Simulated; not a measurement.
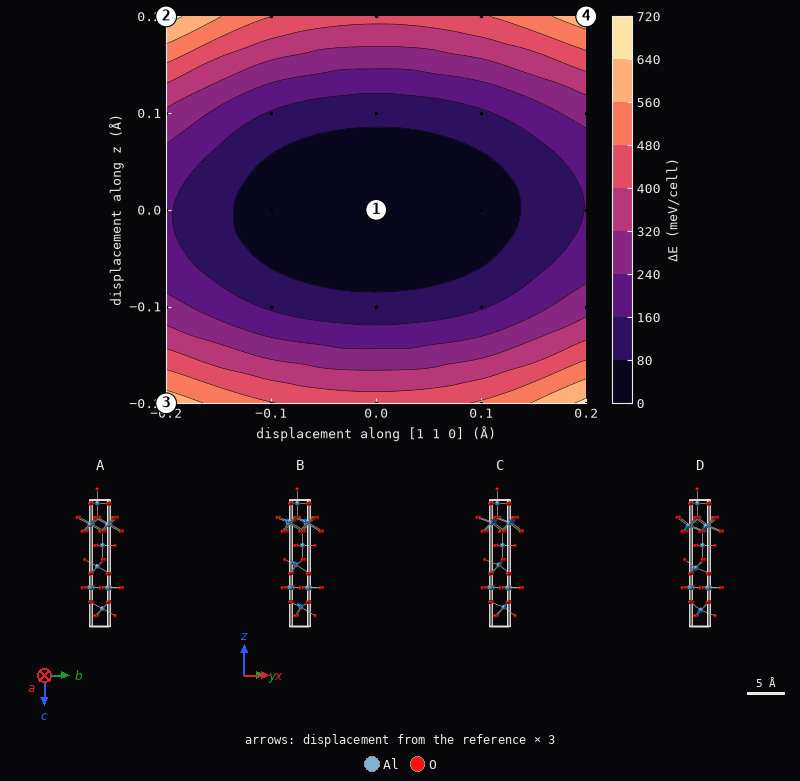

Energy scan for solid Al2O3 (R3m), in which an Al atom (one in each cell of 5 atoms) is moved over the plane of the Cartesian directions [1 1 0] and z, all else fixed. The map is interpolated between the computed points (dots). The frames are shuffled; each belongs to one numbered point. Style: ball-and-stick. Shown: the conventional cell (3 times the calculation's cell), nearly along the normal of the scanned plane. Blue arrows: displacements from the reference. Lengths and directions refer to the drawn axes.

Method: DFT LDA, scalar-relativistic, plane waves, PAW. Settings: plane-wave cutoff 420 eV; k-point mesh 12 × 12 × 12; occupations gaussian; smearing width 0.05 eV; no spin polarisation. Energies (free energies at the smearing named) are counted from the relaxed crystal.

### Which frame belongs to which numbered point?

Point 1 is frame A, at (0.00, 0.00) and 0 meV/cell; 2 is frame B, at (−0.20, 0.20) and 671 meV/cell; 3 is frame D, at (−0.20, −0.20) and 609 meV/cell; 4 is frame C, at (0.20, 0.20) and 607 meV/cell. In pairs of (displacement along [1 1 0] (Å); displacement along z (Å)): the lowest computed point lies at (0.00, 0.00) (0 meV/cell), the highest at (−0.20, 0.20) (671 meV/cell).  Over the ranges scanned the energy rises more along the second axis, the displacement along z.

Timing: 25 of the runs behind this (LDA single point; inputs of 5 atoms) took 2.3 to 29 s of wall time each (median 19 s), on 2 threads of Intel Xeon at 2.5 GHz (Skylake/Cascade Lake) or virtual AMD Turin (Zen 5). Launch command: `dft run input.yaml --threads 2 --pin off --max-ram 5120MiB --backend cpu --events-out ev --progress --plain --runs-dir out`. The hosts were shared, and the program was a development build.
